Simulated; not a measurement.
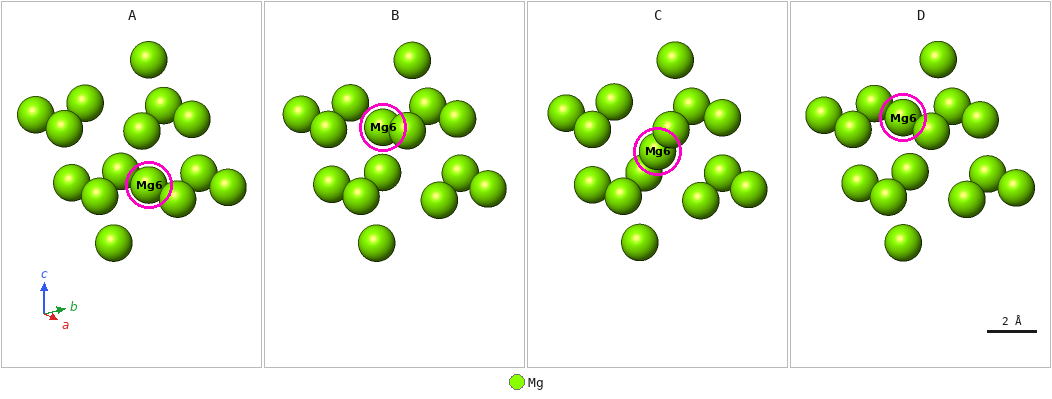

4 geometries from a converged minimum-energy path of a defect cell of composition Mg with a Mg vacancy (15 atoms in the cell), shuffled. A spheres-only model of the atoms within 4.6 Å of the middle of the path, seen slightly off an axis. The moving atom is ringed, with any periodic copies.

The calculation used DFT, PAW plane waves, PBE. Set-up: plane-wave cutoff 420 eV; k-point mesh 3 × 3 × 2; Gaussian smearing 0.1 eV; 5 movable images; climbing image; force threshold 0.1 eV/Å; iteration limit 40.

> Which frame is the top of the path?

C. In order along the path, whose images run from 0 to 6: A (image 0, 0.00 eV), C (image 3, +0.33 eV), B (image 5, +0.08 eV), D (image 6, 0.00 eV). It is a vacancy jump: a nearby atom moves into the empty site and leaves its own site empty. A Mg atom travels furthest, 3.19 Å from end to end, roughly along [−2 −1 2], on a straight line. At the highest image its nearest neighbour (Mg) is 3.02 Å away, against 3.21 Å at the start, and the surrounding atoms stand up to 0.23 Å off the mean of their end positions.

Limits of the set-up: the periodic images lie only 6.5 Å apart, so the values are limited by the cell's size.

Cost: 3.5 min on 4 threads of Arm Neoverse V1, with other jobs on the host, peak memory 2.1 GiB.
